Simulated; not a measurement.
**Ga$_{2}$O$_{3}$: geometry relaxation (part 1 of 2)**

Ga$_{2}$O$_{3}$ (C2/m, 10 atoms in the cell), computed with DFT, PBE, plane waves, PAW, Ueff = -5 eV on Ga p, no spin polarisation.

The structure derives from an entry of the Crystallography Open Database. Some settings of this run were made unusual or wrong on purpose. Figures and captions count atoms from 1; the log counts them from 0 in places.

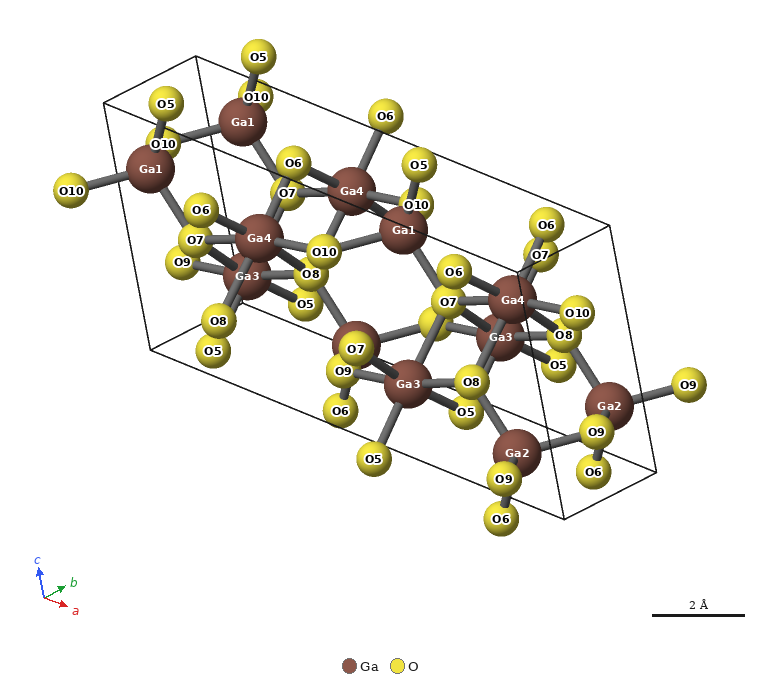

**Figure 1.** The input geometry (ball-and-stick view of the cell 2 times as large as that of the calculation, set on its symmetry axes, seen at an oblique angle; bonded neighbours outside the cell are drawn too; atoms are numbered from 1 in the order of the input). Near neighbours in the crystal (not all of them lie inside the picture): Ga has 4 O at 1.83 to 1.86 Å; Ga has 6 O at 1.94 to 2.07 Å; O has 3 Ga at 1.83 to 1.94 Å; O has 4 Ga at 1.86 to 2.07 Å.

## The input
```yaml
crystal:
  lattice:
    - [6.107, -1.51855, 0.0]
    - [6.107, 1.51855, 0.0]
    - [-1.3859888959, 0.0, 5.630008738]
  atoms:
    - { symbol: Ga, position: [0.0905, 0.0905, 0.7946] }
    - { symbol: Ga, position: [0.9095, 0.9095, 0.2054] }
    - { symbol: Ga, position: [0.65866, 0.65866, 0.31402] }
    - { symbol: Ga, position: [0.34134, 0.34134, 0.68598] }
    - { symbol: O, position: [0.1645, 0.1645, 0.1098] }
    - { symbol: O, position: [0.8355, 0.8355, 0.8902] }
    - { symbol: O, position: [0.1733, 0.1733, 0.5632] }
    - { symbol: O, position: [0.8267, 0.8267, 0.4368] }
    - { symbol: O, position: [0.4959, 0.4959, 0.2566] }
    - { symbol: O, position: [0.5041, 0.5041, 0.7434] }
basis:
  ecutwfc: 420
kpoints:
  mp_grid: { grid: [10, 10, 6] }
hamiltonian:
  xc: pbe
  hubbard: { sites: [{ species: Ga, l: p, u_eff: -5.0 }] }
scf:
  occupations: { method: gaussian, width: 0.02 }
  max_iter: 60
output:
  forces: true
  eigenvalues: true
  stress: true
relax:
  adjacent_minimum: "off"
  f_tol: 0.01
  max_steps: 40
```

Run on 2 threads of Intel Xeon (Sapphire Rapids), 176 GiB of memory available, shared host.

Run as:
```bash
dft run input.yaml --threads 2 --pin off --max-ram 5120MiB --backend cpu --events-out ev --progress --plain --runs-dir out
```

## Output
```
Warning: output.stress: scf.convergence.dr2_threshold = 1e-7 eV (the SCF's general default) is looser than the 1e-9 eV advised for a printed stress (1e-10 eV for each atom of the cell: 10). What an SCF threshold leaves in a stress goes as its square root, and in the free energy as the threshold itself, and one threshold admits the most on a small cell: of the crystals measured, under no hybrid functional and no lock of the moments, on runs that ended without the residual-converged pass, on stresses that held no estimate of that error, the worst erred by over 100 MPa in a component at 1e-7 eV an atom and by under 5 at 1e-10. Every solve of this run answers to scf.convergence.dr2_threshold, and the tensor of one is reported: a single SCF on the reported geometry and on this run's grids (its basis.xc_grid and basis.ecutrho_ratio typed), with scf.convergence.dr2_threshold at 1e-9 eV or tighter, prints it and tightens no other solve. Else set scf.convergence.dr2_threshold to 1e-9 eV or tighter. The threshold is an SCF's pass mark: one that does not reach it within its budget of iterations ends unconverged, or closes short of it on a stop that the run arms, and scf.convergence.dr2_threshold's page says what that costs each kind of run
The last accepted step is kept in [file] (removed where the run ends without a failure and the disk answers)
basis.fft_grid_basis auto: the FFT boxes are laid along the combinations [[1, -1, 0], [0, 1, 0], [0, 0, 1]] of the cell's own vectors, 3.037, 6.293 and 5.798 Å long. The dense box has 24×45×40 points. Along the cell's own vectors, as sized, it would have 45×45×40, 1.88 times as many. Of the 4 symmetry operations that the crystal satisfies within crystal.symmetry.tolerance (time reversal apart; of a slab, those that keep its plane) the dense box along the cell's own vectors carries 4, and the one as laid loses 2 of those. basis.fft_grid_basis: typed keeps the cell's own vectors: state it where this run's energies or levels are differenced outside the engine with another run's, or held beside a run that keeps those vectors.
Ga: projections on atomic orbitals take those of the free atom [Ar] 3d10 4s2 4p1, of charge +0.00 (hamiltonian.pseudopotentials.projection_atoms); the dataset's partial waves leave at most 1.1e-6 of an orbital's norm unspanned inside its sphere
O: projections on atomic orbitals take those of the free atom [He] 2s2 2p4, of charge +0.00 (hamiltonian.pseudopotentials.projection_atoms); the dataset's partial waves leave at most 1.9e-8 of an orbital's norm unspanned inside its sphere
Engine: dft, x86_64-unknown-linux-gnu
Pseudopotentials: kind: paw
Pseudopotential: Ga, paw, valence charge 13, recommended cutoff 420 eV (normal), Ga.paw
Pseudopotential: O, paw, valence charge 6, recommended cutoff 420 eV (normal), O.paw
Functional definition: PBE
  parameter kappa = 0.804
  parameter beta = 0.06672455060314922
  exchange = pbe_x(kappa = kappa, mu = beta*pi^2/3)
  correlation = pbe_c(beta = beta)
Crystal: 10 atoms, lattice volume = 104.423 Å³
Basis set: ecut = 420 eV, 2037 PW (Γ), FFT grids on a1−a2, a2, a3, exchange–correlation on 48×90×80 points (8 copies of the dense FFT grid, shifted against one another)
Bands: 54, of which v1, the nominal top of the filled ones, is band 44 counted from 1 (43 counted from 0)
Symmetry: 4 space group operations
Space group: C2/m (ITA 12), of the structure as read, at distance tolerance 4.7e-5 Å
k-points: 172 of 600
Non-local potential: Ga, projectors of the file, l = 0: 2, l = 1: 2, l = 2: 3, l = 3: 1
Non-local potential: O, projectors of the file, l = 0: 2, l = 1: 2, l = 2: 1
PAW form: soft (Blöchl's): semilocal exchange-correlation on the pseudo side does not see the compensation charge
PAW one-centre angular grid: Ga, 590 points (default); XC on 64 Gauss nodes
PAW one-centre angular grid: O, 110 points (default); XC on 64 Gauss nodes
Initial density: superposition of atomic densities (chi_scale 0.1, normalization cell, long waves of neutral atoms under a Hubbard term (reshape's long-wave potential 0.03 eV rms, cloud 1.88 Å wide))
Initial wavefunctions: pseudopotential atomic-orbital guess
Functional: x = pbe(κ = 0.804, μ = 0.2195149727645171), c = pbe(β = 0.06672455060314922)
SCF iter   1: F=—  HF=-18552.493702 eV  |F-HF|=—  |Δ(HF+E_count)|=         —  Δρ=1.05e-1  dr2=5.09e0  ethr=3.10e-3  ⟨swp⟩=6.0  Hψ=31972  notcnv=0  defer=2
preconditioner: auto → Resta (q_TF=auto, 2.652 Å⁻¹)  ε∞=4.5  [insulator: Δε(μ)=2.921 eV  Ē_g=18.288 eV  σ=0.020 eV  W_gap=1.00  n_scr=34 (ndim 8)  ℏωp=34.1 eV  f_vac=0.000  D(μ)=0.00/eV (n_scr^D=0)  ε∞_Penn≈4.5]
SCF iter   2: F=—  HF=-18550.828918 eV  |F-HF|=—  |Δ(HF+E_count)|=    1.66e0  Δρ=4.67e-2  dr2=1.07e0  ethr=3.10e-3  ⟨swp⟩=2.0  Hψ=18452  notcnv=0  defer=640
SCF iter   3: F=—  HF=-18550.374749 eV  |F-HF|=—  |Δ(HF+E_count)|=   4.54e-1  Δρ=1.63e-2  dr2=1.84e-1  ethr=1.22e-3  ⟨swp⟩=2.0  Hψ=16264  notcnv=0  defer=640
SCF iter   4: F=—  HF=-18550.303833 eV  |F-HF|=—  |Δ(HF+E_count)|=   7.09e-2  Δρ=4.39e-3  dr2=1.81e-2  ethr=2.09e-4  ⟨swp⟩=2.0  Hψ=16266  notcnv=0  defer=640
SCF iter   5: F=—  HF=-18550.316048 eV  |F-HF|=—  |Δ(HF+E_count)|=   1.22e-2  Δρ=2.84e-3  dr2=5.00e-3  ethr=2.05e-5  ⟨swp⟩=2.1  Hψ=17250  notcnv=0  defer=635
SCF iter   6: F=—  HF=-18550.317189 eV  |F-HF|=—  |Δ(HF+E_count)|=   1.14e-3  Δρ=3.67e-4  dr2=1.23e-4  ethr=5.68e-6  ⟨swp⟩=2.9  Hψ=17240  notcnv=0  defer=630
SCF iter   7: F=—  HF=-18550.317384 eV  |F-HF|=—  |Δ(HF+E_count)|=   1.95e-4  Δρ=1.30e-4  dr2=1.52e-5  ethr=1.40e-7  ⟨swp⟩=2.0  Hψ=16597  notcnv=0  defer=630
SCF iter   8: F=—  HF=-18550.317394 eV  |F-HF|=—  |Δ(HF+E_count)|=   1.01e-5  Δρ=1.27e-4  dr2=1.26e-5  ethr=2.84e-9  ⟨swp⟩=11.2  Hψ=47332  notcnv=0
SCF iter   9: F=-18550.317391 eV  HF=-18550.317390 eV  |F-HF|=1.77e-7  |Δ(HF+E_count)|=   3.45e-6  Δρ=1.55e-5  dr2=2.19e-7  ethr=2.84e-9  ⟨swp⟩=4.7  Hψ=43553  notcnv=0
SCF 1 converged in 9 iterations: F = -18550.317391 eV  dr2 = 2.19e-7
  greatest PAW one-centre occupation: 0.998 electrons in one spin orbital (limit 2), on the Ga atom at site 3 (counted from 0), in its partial waves of l = 2
relax step   1: F+E_penalty+E_count = -18550.31739065 eV  Δ(F+E_penalty+E_count) = +0.000e0 eV  max|allowed force component| = 2.028e-1 eV/Å  Δτ_max = 0.0000 Å  (9 SCF iters, dr2 threshold 2.50e-6 eV, accepted)
Initial density: handed on by an earlier stage of this run
Initial wavefunctions: those handed on with the density
iter 1 solved again at ethr=5.73e-6 eV; its pass at ethr=3.10e-3 eV (dr2=5.04e-3 eV) is discarded
SCF iter   1: F=—  HF=-18550.329345 eV  |F-HF|=—  |Δ(HF+E_count)|=         —  Δρ=4.25e-3  dr2=5.22e-3  ethr=5.73e-6  ⟨swp⟩=2.0  Hψ=25001  notcnv=0  defer=625
preconditioner: auto → Resta (q_TF=auto, 2.652 Å⁻¹)  ε∞=4.9  [insulator: Δε(μ)=2.576 eV  Ē_g=17.314 eV  σ=0.020 eV  W_gap=1.00  n_scr=34 (ndim 8)  ℏωp=34.1 eV  f_vac=0.005  D(μ)=0.00/eV (n_scr^D=0)  ε∞_Penn≈4.9]
SCF iter   2: F=—  HF=-18550.328489 eV  |F-HF|=—  |Δ(HF+E_count)|=   8.56e-4  Δρ=2.06e-3  dr2=1.25e-3  ethr=5.73e-6  ⟨swp⟩=2.7  Hψ=15240  notcnv=0  defer=625
SCF iter   3: F=—  HF=-18550.328477 eV  |F-HF|=—  |Δ(HF+E_count)|=   1.23e-5  Δρ=5.23e-4  dr2=1.86e-4  ethr=1.42e-6  ⟨swp⟩=2.0  Hψ=15949  notcnv=0  defer=625
SCF iter   4: F=—  HF=-18550.328463 eV  |F-HF|=—  |Δ(HF+E_count)|=   1.36e-5  Δρ=1.38e-4  dr2=2.06e-5  ethr=2.12e-7  ⟨swp⟩=2.0  Hψ=15248  notcnv=0  defer=625
SCF iter   5: F=—  HF=-18550.328465 eV  |F-HF|=—  |Δ(HF+E_count)|=   2.07e-6  Δρ=8.33e-5  dr2=5.21e-6  ethr=2.34e-8  ⟨swp⟩=2.5  Hψ=15810  notcnv=0  defer=625
SCF iter   6: F=-18550.328464 eV  HF=-18550.328464 eV  |F-HF|=1.55e-7  |Δ(HF+E_count)|=   1.52e-6  Δρ=1.48e-5  dr2=2.33e-7  ethr=2.92e-9  ⟨swp⟩=9.7  Hψ=41291  notcnv=0
SCF 2 converged in 6 iterations: F = -18550.328464 eV  dr2 = 2.33e-7
relax step   2: F+E_penalty+E_count = -18550.32846404 eV  Δ(F+E_penalty+E_count) = -1.107e-2 eV  max|allowed force component| = 1.140e-1 eV/Å  Δτ_max = 0.0304 Å  (6 SCF iters, dr2 threshold 2.57e-6 eV, accepted)
SCF iter   1: F=—  HF=-18550.332453 eV  |F-HF|=—  |Δ(HF+E_count)|=         —  Δρ=3.33e-3  dr2=3.36e-3  ethr=4.21e-5  ⟨swp⟩=3.2  Hψ=22107  notcnv=0  defer=629
preconditioner: auto → Resta (q_TF=auto, 2.652 Å⁻¹)  ε∞=4.9  [insulator: Δε(μ)=2.547 eV  Ē_g=17.291 eV  σ=0.020 eV  W_gap=1.00  n_scr=34 (ndim 8)  ℏωp=34.1 eV  f_vac=0.004  D(μ)=0.00/eV (n_scr^D=0)  ε∞_Penn≈4.9]
SCF iter   2: F=—  HF=-18550.331984 eV  |F-HF|=—  |Δ(HF+E_count)|=   4.69e-4  Δρ=1.57e-3  dr2=7.57e-4  ethr=3.82e-6  ⟨swp⟩=2.6  Hψ=16106  notcnv=0  defer=631
SCF iter   3: F=—  HF=-18550.331993 eV  |F-HF|=—  |Δ(HF+E_count)|=   9.05e-6  Δρ=4.82e-4  dr2=1.35e-4  ethr=8.60e-7  ⟨swp⟩=2.3  Hψ=15083  notcnv=0  defer=631
SCF iter   4: F=—  HF=-18550.331988 eV  |F-HF|=—  |Δ(HF+E_count)|=   5.18e-6  Δρ=1.13e-4  dr2=1.40e-5  ethr=1.53e-7  ⟨swp⟩=2.0  Hψ=15451  notcnv=0  defer=631
SCF iter   5: F=—  HF=-18550.331989 eV  |F-HF|=—  |Δ(HF+E_count)|=   4.75e-7  Δρ=6.28e-5  dr2=3.14e-6  ethr=1.59e-8  ⟨swp⟩=2.8  Hψ=16114  notcnv=0  defer=631
SCF iter   6: F=-18550.331988 eV  HF=-18550.331988 eV  |F-HF|=1.02e-7  |Δ(HF+E_count)|=   5.44e-7  Δρ=1.40e-5  dr2=1.82e-7  ethr=9.24e-10  ⟨swp⟩=9.5  Hψ=41173  notcnv=0
SCF 3 converged in 6 iterations: F = -18550.331988 eV  dr2 = 1.82e-7
relax step   3: F+E_penalty+E_count = -18550.33198822 eV  Δ(F+E_penalty+E_count) = -3.524e-3 eV  max|allowed force component| = 4.100e-2 eV/Å  Δτ_max = 0.0263 Å  (6 SCF iters, dr2 threshold 8.13e-7 eV, accepted)
SCF iter   1: F=—  HF=-18550.332311 eV  |F-HF|=—  |Δ(HF+E_count)|=         —  Δρ=8.83e-4  dr2=2.53e-4  ethr=1.09e-6  ⟨swp⟩=2.0  Hψ=20872  notcnv=0  defer=628
preconditioner: auto → Resta (q_TF=auto, 2.652 Å⁻¹)  ε∞=4.9  [insulator: Δε(μ)=2.558 eV  Ē_g=17.292 eV  σ=0.020 eV  W_gap=1.00  n_scr=34 (ndim 8)  ℏωp=34.1 eV  f_vac=0.004  D(μ)=0.00/eV (n_scr^D=0)  ε∞_Penn≈4.9]
SCF iter   2: F=—  HF=-18550.332246 eV  |F-HF|=—  |Δ(HF+E_count)|=   6.48e-5  Δρ=4.25e-4  dr2=5.57e-5  ethr=2.88e-7  ⟨swp⟩=2.8  Hψ=14408  notcnv=0  defer=628
SCF iter   3: F=—  HF=-18550.332241 eV  |F-HF|=—  |Δ(HF+E_count)|=   4.43e-6  Δρ=5.94e-5  dr2=2.73e-6  ethr=6.32e-8  ⟨swp⟩=2.1  Hψ=13948  notcnv=0  defer=628
SCF iter   4: F=—  HF=-18550.332242 eV  |F-HF|=—  |Δ(HF+E_count)|=   5.52e-7  Δρ=2.49e-5  dr2=5.01e-7  ethr=3.11e-9  ⟨swp⟩=2.0  Hψ=16158  notcnv=0  defer=628
SCF iter   5: F=-18550.332242 eV  HF=-18550.332242 eV  |F-HF|=2.22e-9  |Δ(HF+E_count)|=   1.29e-7  Δρ=9.71e-6  dr2=7.94e-8  ethr=2.47e-10  ⟨swp⟩=8.1  Hψ=32956  notcnv=0
SCF 4 converged in 5 iterations: F = -18550.332242 eV  dr2 = 7.94e-8
relax step   4: F+E_penalty+E_count = -18550.33224209 eV  Δ(F+E_penalty+E_count) = -2.539e-4 eV  max|allowed force component| = 1.736e-2 eV/Å  Δτ_max = 0.0029 Å  (5 SCF iters, dr2 threshold 2.17e-7 eV, accepted)
SCF iter   1: F=—  HF=-18550.332495 eV  |F-HF|=—  |Δ(HF+E_count)|=         —  Δρ=1.26e-3  dr2=4.94e-4  ethr=4.90e-6  ⟨swp⟩=2.0  Hψ=20869  notcnv=0  defer=631
preconditioner: auto → Resta (q_TF=auto, 2.652 Å⁻¹)  ε∞=4.9  [insulator: Δε(μ)=2.557 eV  Ē_g=17.292 eV  σ=0.020 eV  W_gap=1.00  n_scr=34 (ndim 8)  ℏωp=34.1 eV  f_vac=0.004  D(μ)=0.00/eV (n_scr^D=0)  ε∞_Penn≈4.9]
SCF iter   2: F=—  HF=-18550.332368 eV  |F-HF|=—  |Δ(HF+E_count)|=   1.27e-4  Δρ=6.10e-4  dr2=1.11e-4  ethr=5.62e-7  ⟨swp⟩=2.4  Hψ=12907  notcnv=0  defer=631
SCF iter   3: F=—  HF=-18550.332358 eV  |F-HF|=—  |Δ(HF+E_count)|=   9.83e-6  Δρ=8.76e-5  dr2=5.66e-6  ethr=1.26e-7  ⟨swp⟩=2.2  Hψ=14586  notcnv=0  defer=631
SCF iter   4: F=—  HF=-18550.332359 eV  |F-HF|=—  |Δ(HF+E_count)|=   9.12e-7  Δρ=3.88e-5  dr2=1.37e-6  ethr=6.44e-9  ⟨swp⟩=2.0  Hψ=15869  notcnv=0  defer=631
SCF iter   5: F=—  HF=-18550.332359 eV  |F-HF|=—  |Δ(HF+E_count)|=   1.34e-7  Δρ=1.53e-5  dr2=2.17e-7  ethr=1.55e-9  ⟨swp⟩=2.4  Hψ=12226  notcnv=0  defer=631
SCF iter   6: F=-18550.332359 eV  HF=-18550.332359 eV  |F-HF|=1.42e-8  |Δ(HF+E_count)|=   3.73e-8  Δρ=4.17e-6  dr2=1.37e-8  ethr=1.14e-10  ⟨swp⟩=8.3  Hψ=36005  notcnv=0
SCF 5 converged in 6 iterations: F = -18550.332359 eV  dr2 = 1.37e-8
relax step   5: F+E_penalty+E_count = -18550.33235914 eV  Δ(F+E_penalty+E_count) = -1.170e-4 eV  max|allowed force component| = 1.092e-2 eV/Å  Δτ_max = 0.0046 Å  (6 SCF iters, accepted)
SCF iter   1: F=—  HF=-18550.332368 eV  |F-HF|=—  |Δ(HF+E_count)|=         —  Δρ=1.19e-4  dr2=5.72e-6  ethr=4.08e-8  ⟨swp⟩=2.0  Hψ=19787  notcnv=0
preconditioner: auto → Resta (q_TF=auto, 2.652 Å⁻¹)  ε∞=4.9  [insulator: Δε(μ)=2.559 eV  Ē_g=17.292 eV  σ=0.020 eV  W_gap=1.00  n_scr=34 (ndim 8)  ℏωp=34.1 eV  f_vac=0.004  D(μ)=0.00/eV (n_scr^D=0)  ε∞_Penn≈4.9]
SCF iter   2: F=—  HF=-18550.332367 eV  |F-HF|=—  |Δ(HF+E_count)|=   1.56e-6  Δρ=5.48e-5  dr2=1.14e-6  ethr=6.51e-9  ⟨swp⟩=2.0  Hψ=17372  notcnv=0
SCF iter   3: F=—  HF=-18550.332367 eV  |F-HF|=—  |Δ(HF+E_count)|=   2.08e-7  Δρ=1.79e-5  dr2=2.00e-7  ethr=1.29e-9  ⟨swp⟩=2.0  Hψ=15132  notcnv=0
SCF iter   4: F=-18550.332367 eV  HF=-18550.332367 eV  |F-HF|=4.24e-9  |Δ(HF+E_count)|=   9.26e-9  Δρ=3.14e-6  dr2=2.49e-8  ethr=1.14e-10  ⟨swp⟩=6.8  Hψ=35388  notcnv=0
SCF 6 converged in 4 iterations: F = -18550.332367 eV  dr2 = 2.49e-8
relax step   6: F+E_penalty+E_count = -18550.33236668 eV  Δ(F+E_penalty+E_count) = -7.542e-6 eV  max|allowed force component| = 8.895e-4 eV/Å  Δτ_max = 0.0004 Å  (4 SCF iters, accepted)
```

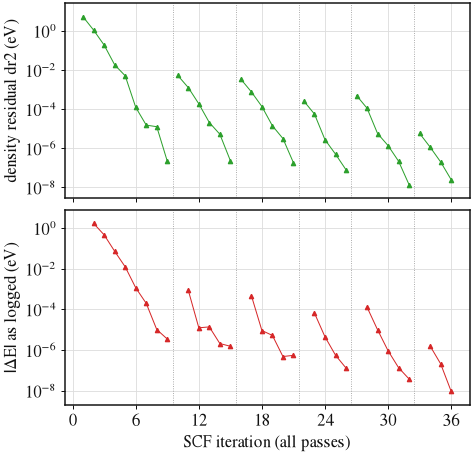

**Figure 2.** Convergence of the self-consistent field: density residual dr2 and size of the energy change against the SCF iteration. The dotted lines part the SCF passes of the relaxation: geometry steps, rejected trials and re-solves on a re-selected basis. The 6 passes take 4 to 9 iterations each, 36 in all.

The run behind this (10 atoms in its input) took 3.4 min of wall time on 2 threads of Intel Xeon Platinum 8488C (Sapphire Rapids). The machine was shared with other jobs. The program was a development build.
